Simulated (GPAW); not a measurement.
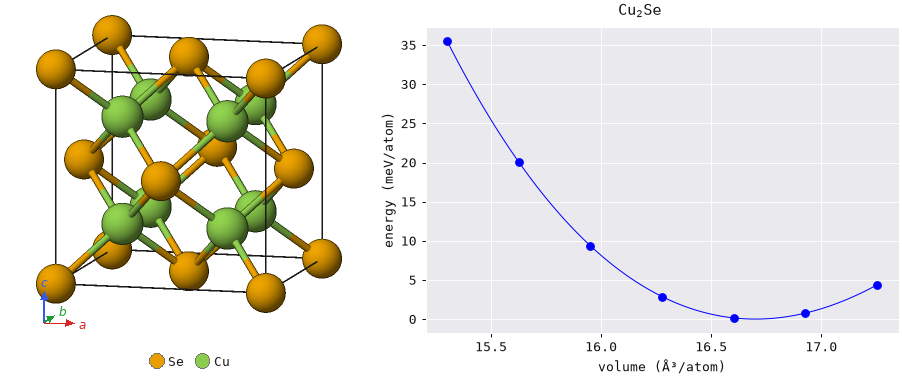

The picture above shows the energy against volume for Cu₂Se, space group Fm-3m (No. 225). The conventional cell is drawn beside the plot.

Starting cell:
```cif
data_structure
_symmetry_space_group_name_H-M 'P 1'
_symmetry_Int_Tables_number 1
_cell_length_a 4.1026
_cell_length_b 4.1026
_cell_length_c 4.1026
_cell_angle_alpha 60.000
_cell_angle_beta 60.000
_cell_angle_gamma 60.000
_cell_volume 48.83
loop_
_atom_site_label
_atom_site_type_symbol
_atom_site_fract_x
_atom_site_fract_y
_atom_site_fract_z
_atom_site_occupancy
Se1 Se 0.00000 0.00000 0.00000 1
Cu1 Cu 0.25000 0.25000 0.25000 1
Cu2 Cu 0.75000 0.75000 0.75000 1
```

How it was computed, with GPAW 26.7.0: PAW DFT in plane waves, on a grid or in atomic orbitals, no spin polarisation; energies at scaled volumes of the given cell, shape and fractions fixed, counted from the fit's minimum, third-order Birch-Murnaghan fit. Level: PBE.

k mesh 8×8×8; occupations Fermi–Dirac; smearing width 0.05 eV; potentials GPAW PAW data sets (gpaw data 1.2.1); wave cutoff 600 eV; program settings basis pw.

This calculation gives: equilibrium volume 16.70 Å³/atom and bulk modulus 81.5 GPa.

Now Se is replaced by S on all its sites, which gives Cu₂S in the same structure. The second calculation uses k mesh 8×8×8. Predict the effect.

The equilibrium volume falls from 16.70 to 14.63 Å³/atom (−12 %) and the bulk modulus rises from 81.5 to 95.8 GPa (+18 %).

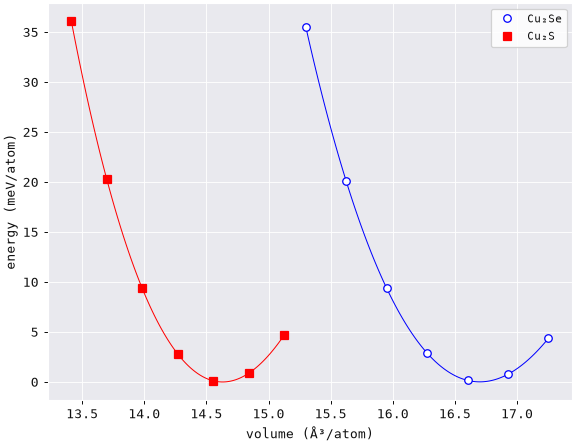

The two results together.

V0 and the bulk modulus come from third-order Birch–Murnaghan fits.

Run times: of two timed runs behind this (PBE equation of state; inputs of 3 atoms), the shorter took 3.4 min of wall time and the longer 5.5 min, on one thread of Arm Neoverse N1 or Arm Neoverse V1. The hosts were shared with other jobs, which can slow a run.
